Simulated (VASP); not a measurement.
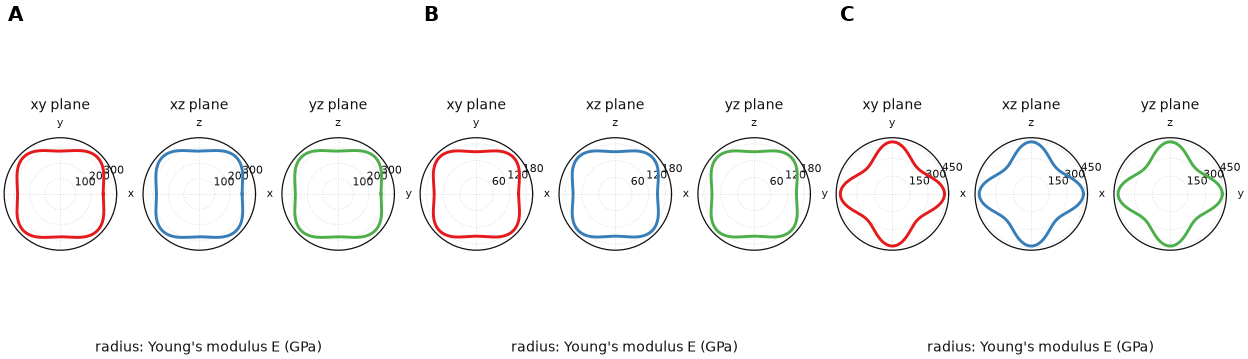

Each panel shows the Young's modulus as a function of direction in the xy, xz and yz planes for one of these solids: KTaO₃, Pm-3m (No. 221), 12.8 Å³/atom; MgO, Fm-3m (No. 225), 9.2 Å³/atom; Ta, Im-3m (No. 229), 18.1 Å³/atom.

How it was computed, with VASP 6.6.1: plane-wave DFT, no spin polarisation; elastic constants in Voigt order on the axes of the given cell. Level: r2SCAN.

> Which panel belongs to which solid?

A is MgO (E along x, y, z: 278, 278, 278 GPa); B is Ta (E along x, y, z: 152, 152, 152 GPa); C is KTaO₃ (E along x, y, z: 438, 438, 438 GPa).

Cost: 3 timed runs behind this needed 30 to 89 min of wall time each, on one MPI rank of AMD EPYC 9R45 (Zen 5) or Intel Xeon Platinum 8488C (Sapphire Rapids). The hosts were shared, so the times are rough.
